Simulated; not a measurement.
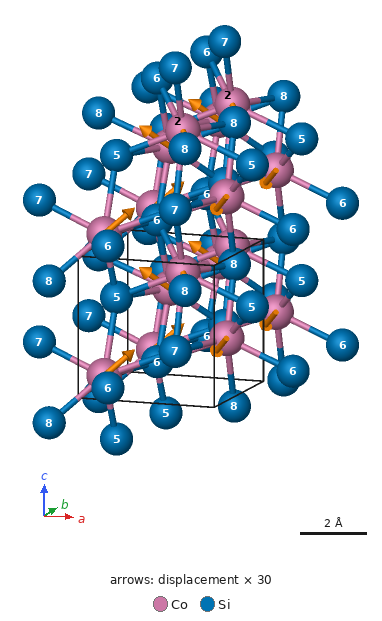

A relaxation of crystalline CoSi (set up in P2_13). The starting structure is drawn; orange arrows show the displacements (the part carried along by the change of the cell is left out), magnified 30 times.

A ball-and-stick model of the cell of the calculation, repeated 1 × 2 × 2 with one cell outlined, seen slightly off an axis.

The run lets cell and atoms move.

Computed with an electronic-structure code, Kohn-Sham DFT of a periodic cell, LDA, built-in PAW.

The input:
```yaml
crystal:
  lattice:
    - [4.438, 0.0, 0.0]
    - [0.0, 4.438, 0.0]
    - [0.0, 0.0, 4.438]
  atoms:
    - { symbol: Co, position: [0.86, 0.64, 0.36], spin: 2.0 }
    - { symbol: Co, position: [0.64, 0.36, 0.86], spin: 2.0 }
    - { symbol: Co, position: [0.36, 0.86, 0.64], spin: 2.0 }
    - { symbol: Co, position: [0.14, 0.14, 0.14], spin: 2.0 }
    - { symbol: Si, position: [0.157, 0.343, 0.657] }
    - { symbol: Si, position: [0.343, 0.657, 0.157] }
    - { symbol: Si, position: [0.657, 0.157, 0.343] }
    - { symbol: Si, position: [0.843, 0.843, 0.843] }
hamiltonian:
  xc: lda
  pseudopotentials: { kind: paw }
magnetization:
  spin_polarized: true
kpoints:
  mp_grid: { grid: [6, 6, 6] }
scf:
  occupations: { method: fermi_dirac, width: 0.05 }
output:
  forces: true
  stress: true
  eigenvalues: true
  write_density: true
  write_potential: true
  elf: true
  volumetric_format: npy
relax:
  f_tol: 0.01
  max_steps: 40
  cell: { stress_tol: 0.05 }
```

Command:
```bash
dft run input.yaml --threads 4 --pin off --max-ram 11264MiB --backend cpu --events-out ev --progress --plain --runs-dir out
```

**What happened in the run?**

The largest moves relative to the cell, 0.043 Å, are those of Co atoms. By element the largest moves are Co 0.043 Å, Si 0.001 Å. The drawn cell changes as follows: a = b = c 4.438 → 4.350 Å (−2.0 %); the volume changes by −5.8 %. Near-neighbour distances that change, for instance: Co–Si 2.466 → 2.385 Å, Co–Si 2.326 → 2.294 Å. The space group stays P2_13 (No. 198). The energy falls by 28.7 meV per atom in 5 accepted moves (7 points after the start). Largest force component: 0.083 eV/Å at the start, 0.00057 eV/Å at the end. The pressure goes from −12.72 to 0.00 GPa. The SCF was repeated twice at an unchanged geometry on a basis and grid sized afresh for the cell, which shifted the energy by 0.4 meV per atom at most. The program noted that the starting moments weren't kept. Cost: 50 s on 4 threads of AMD EPYC 7R43 64-Core Processor (Zen 3), on a shared host, peak memory 0.57 GiB.
